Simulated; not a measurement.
Start from this file.

```yaml
crystal:
  lattice:
    - [2.95308, 0.00000, 0.00000]
    - [-1.47654, 2.55744, 0.00000]
    - [0.00000, 0.00000, 5.11019]
  atoms:
    - { symbol: Al, position: [0.66667, 0.33333, 0.75000] }
    - { symbol: Al, position: [0.33333, 0.66667, 0.25000] }
```

Summarise the structure in words.

Answer. The element is aluminium. Space group: P6_3/mmc (No. 194). Lattice: primitive hexagonal. It belongs to the family called hexagonal close-packed (Mg type). The cell holds two atoms. Al bonds to twelve Al in an anticuboctahedral arrangement at 2.95 to 3.07 Å. The bonds build a three-dimensional framework.

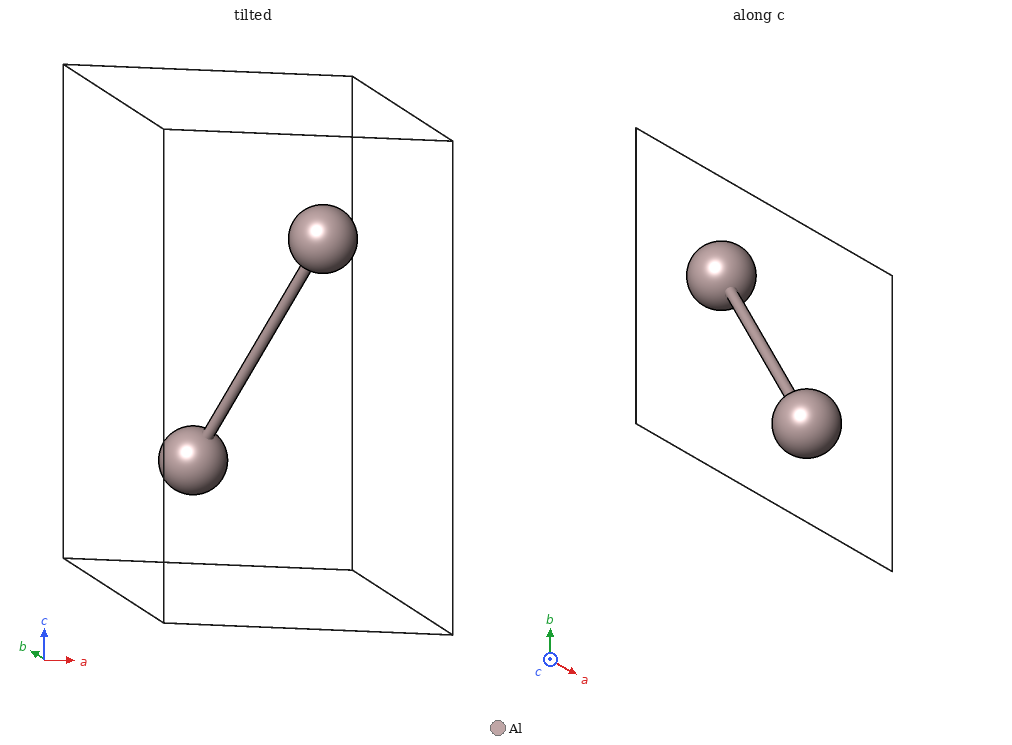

The crystal in a ball-and-stick representation, seen slightly off an axis and along the c axis. The frame is the conventional unit cell; atoms at its boundary are shown with their periodic copies. Colours: aluminium light grey.

It derives from a structure listed in the Materials Project. The cell was then strained or its atoms displaced on purpose. An electronic-structure calculation with the program was run on it.

At this level of theory the run's own cell isn't at rest (stretched, at -11 GPa), so its distances can differ from those at equilibrium, the more so the softer the solid.

The PBEsol+D3(BJ) single point behind this (2 atoms in its input) needed 4.5 s of wall time on one thread of Intel Xeon Platinum 8375C (Ice Lake), with a peak memory of 0.38 GiB. The command was `dft run input.yaml --threads 1 --pin off --max-ram 2560MiB --backend cpu --events-out ev --progress --plain --runs-dir out`. The host was shared with other jobs. The program was a development build.
